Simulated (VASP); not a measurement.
# Energy of CuO along an even scaling of the cell

System: CuO (Cccm, 4 atoms in the cell).
Method: Kohn-Sham DFT of a periodic cell, PBEsol, VASP PAW PBE potentials, recommended, no spin polarisation (VASP 6.6.1).

The 7 runs differ only in the geometry, by an even scaling of the cell at fixed fractional positions. The structure derives from a Materials Project entry.

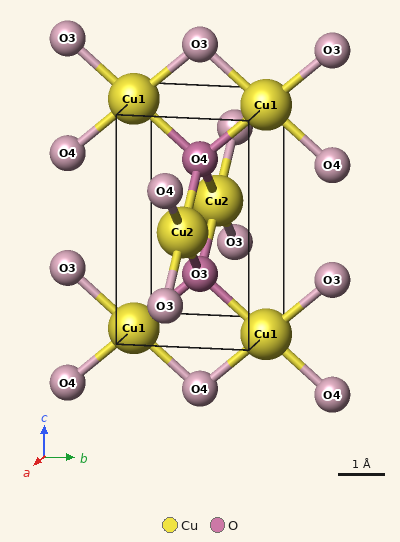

Figure 1. The structure of run 4 (ball-and-stick view of the cell of the calculation, seen slightly off an axis; neighbours outside the cell are drawn fainter; atoms are numbered from 1 in the order of the input). An atom can appear more than once, as a periodic image.

**INCAR of run 4**
```
PREC     = Accurate       # precision mode
ENCUT    = 520            # plane-wave cutoff, eV
EDIFF    = 1E-7           # SCF threshold, eV
ISMEAR   = -1             # smearing method
SIGMA    = 0.05           # smearing width, eV
LREAL    = F              # projectors in reciprocal space
LASPH    = T              # aspherical terms in the spheres
NELM     = 60             # most SCF steps
ALGO     = Normal         # electronic algorithm
ISIF     = 2              # what is computed and relaxed
LWAVE    = F              # write WAVECAR
LCHARG   = F              # write CHGCAR
GGA      = PS             # functional
NBANDS   = 25             # bands
```

**KPOINTS of run 4**
```
regular mesh
0
Gamma
  9 9 5
```

**POSCAR of run 4**
```
CuO
1.0
    1.9909680000     -2.1535500000      0.0000000000
    1.9909680000      2.1535500000      0.0000000000
    0.0000000000      0.0000000000      5.1559280000
Cu O
2 2
Direct
    0.5000000000      0.0000000000      0.0000000000
    0.0000000000      0.5000000000      0.5000000000
    0.5000000000      0.5000000000      0.2500000000
    0.5000000000      0.5000000000      0.7500000000
```

Command:
```bash
cat potpaw_PBE.64/Cu/POTCAR potpaw_PBE.64/O/POTCAR > POTCAR
mpirun -np 1 vasp_std > vasp.out
```

Lattice vectors (Å) and fractional positions of run 4:
```
   1.990968   -2.153550    0.000000
   1.990968    2.153550    0.000000
   0.000000    0.000000    5.155928
Cu  0.500000 -0.000000  0.000000
Cu -0.000000  0.500000  0.500000
O   0.500000  0.500000  0.250000
O   0.500000  0.500000  0.750000
```

Run 5 differs from it as follows:
```diff
-    1.9909680000     -2.1535500000      0.0000000000
-    1.9909680000      2.1535500000      0.0000000000
-    0.0000000000      0.0000000000      5.1559280000
+    2.0041536028     -2.1678123362      0.0000000000
+    2.0041536028      2.1678123362      0.0000000000
+    0.0000000000      0.0000000000      5.1900742137
```

**Results, with one run withheld**

| run | volume per atom (Å³) | free energy per atom, from the lowest run given (meV) | pressure (GPa) |
| --- | --- | --- | --- |
| 1 | 10.390 | 4.78 | 5.23 |
| 2 | 10.611 | 0.00 | 1.28 |
| 3 | 10.832 | 0.39 | −2.24 |
| 4 | 11.053 | 5.37 | −5.38 |
| 5 | 11.274 | ? | ? |
| 6 | 11.496 | 27.12 | −10.64 |
| 7 | 11.717 | 43.05 | −12.82 |

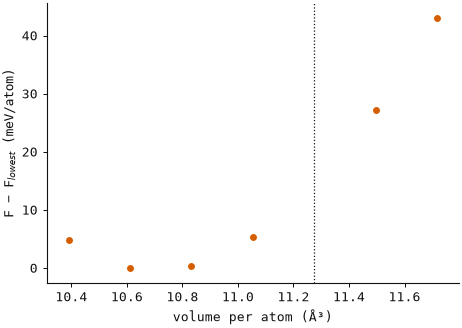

Figure 2. Free energy per atom of the runs given; the dotted line marks run 5.

What should run 5 give?

A cubic polynomial in V^(−2/3) (the Birch–Murnaghan form), fitted to the 6 runs given, misses them by at most 0.01 meV per atom. With x = V^(−2/3) − 0.20218 Å⁻², it reads F = 3.7761 − 2249.6 x + 2.9946e+05 x² + 4.8876e+05 x³ (meV per atom). At run 5 it gives 14.40 meV per atom, and the run itself gives 14.43. The slope of the fit gives a pressure −dF/dV of −7.92 GPa there, and the run prints −8.16 GPa. The two needn't agree exactly: the fit is approximate, and the printed stress carries an error of its own. The fit has its minimum at 10.703 Å³ per atom, where V d²F/dV² gives 172 GPa. Cell shape and fractional positions are held, so this is the stiffness under even scaling; the relaxed bulk modulus wasn't computed.

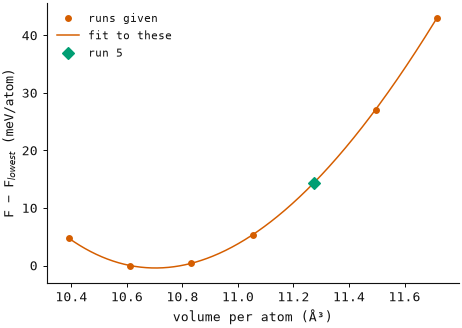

Figure 3. The fit and the withheld run.

**OSZICAR and lines of OUTCAR (run 5)**
```
N       E                     dE             d eps       ncg     rms          rms(c)
DAV:   1     0.295860967071E+03    0.29586E+03   -0.16321E+04  3950   0.208E+03
DAV:   2     0.107270104831E+02   -0.28513E+03   -0.26282E+03  3820   0.388E+02
DAV:   3    -0.262222957946E+02   -0.36949E+02   -0.34900E+02  4651   0.157E+02
DAV:   4    -0.275905855229E+02   -0.13683E+01   -0.13597E+01  4728   0.318E+01
DAV:   5    -0.276176969653E+02   -0.27111E-01   -0.27099E-01  4754   0.395E+00    0.179E+01
DAV:   6    -0.257749266074E+02    0.18428E+01   -0.41490E+01  5404   0.160E+02    0.147E+01
DAV:   7    -0.213666038408E+02    0.44083E+01   -0.11425E+01  4638   0.118E+02    0.253E+00
DAV:   8    -0.214647666257E+02   -0.98163E-01   -0.15882E+00  3956   0.863E+00    0.163E+00
DAV:   9    -0.214255584789E+02    0.39208E-01   -0.65067E-02  5473   0.550E+00    0.493E-01
DAV:  10    -0.214222814158E+02    0.32771E-02   -0.13114E-02  5047   0.129E+00    0.400E-01
DAV:  11    -0.214207535063E+02    0.15279E-02   -0.71525E-03  5718   0.768E-01    0.659E-02
DAV:  12    -0.214207784683E+02   -0.24962E-04   -0.55645E-04  5182   0.289E-01    0.512E-02
DAV:  13    -0.214207928118E+02   -0.14344E-04   -0.43318E-05  5604   0.771E-02    0.961E-03
DAV:  14    -0.214207920500E+02    0.76185E-06   -0.33465E-06  5601   0.203E-02    0.622E-03
DAV:  15    -0.214207918101E+02    0.23991E-06   -0.20064E-06  5868   0.181E-02    0.802E-04
DAV:  16    -0.214207917976E+02    0.12524E-07   -0.94225E-08  2452   0.354E-03
   1 F= -.21420792E+02 E0= -.21411061E+02  d E =-.194623E-01
[... from OUTCAR:]
  free energy    TOTEN  =       -21.42079180 eV
  energy without entropy =      -21.40132953  energy(sigma->0) =      -21.41106066
 E-fermi :   4.4590     XC(G=0): -11.4983     alpha+bet :-10.3520
  free  energy   TOTEN  =       -21.4207917976 eV
  energy  without entropy=      -21.4013295255  energy(sigma->0) =      -21.41106066
```

Notes: The run has no spin polarisation, so a magnetic state may lie lower.

Wall-clock times with 4 atoms in the input: PBEsol single point, 32 s; PBEsol equation of state (6 runs), 29 to 34 s each. They ran on one MPI rank of Intel Xeon 6975P-C (Granite Rapids). This isn't a like-for-like benchmark. The hosts were shared with other jobs, which can slow a run.
